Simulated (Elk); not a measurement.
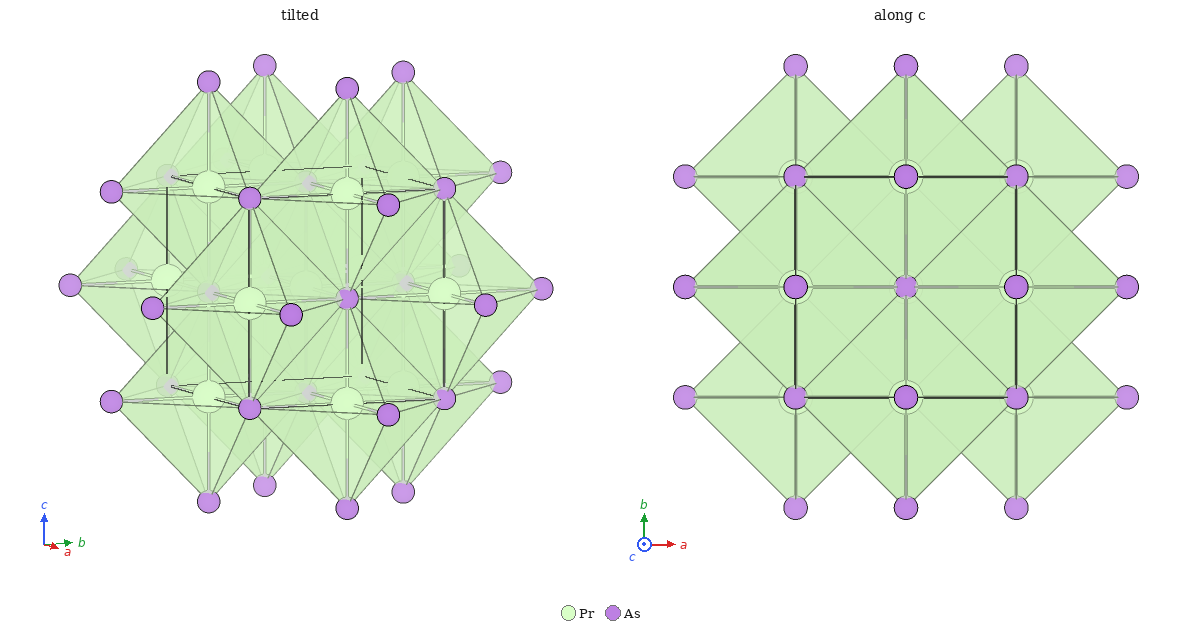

The crystal in a polyhedral representation, seen slightly off an axis and along the c axis. Thin lines show the conventional unit cell, with boundary atoms drawn in all their periodic places. Some neighbours outside the box are added.

The structure is one of PrAs. It is face-centred cubic, space group Fm-3m (No. 225). Among the common structure types it is rock salt (NaCl type). The cell holds 8 atoms (4 Pr, 4 As), Z = 4. The polyhedra are PrAs6 octahedra; they share corners and edges. Each Pr atom is coordinated by six As in an octahedral arrangement. Each As atom has six Pr in an octahedral arrangement around it. The bonds build a three-dimensional framework.

The structure comes from a structure listed in the Materials Project. The cell was then strained or its atoms displaced on purpose. An electronic-structure calculation with Elk was run on it.

The Elk run behind this (2 atoms in its input) needed 79 s of wall time on one thread (processor not recorded). Command: `OMP_NUM_THREADS=1 elk`.
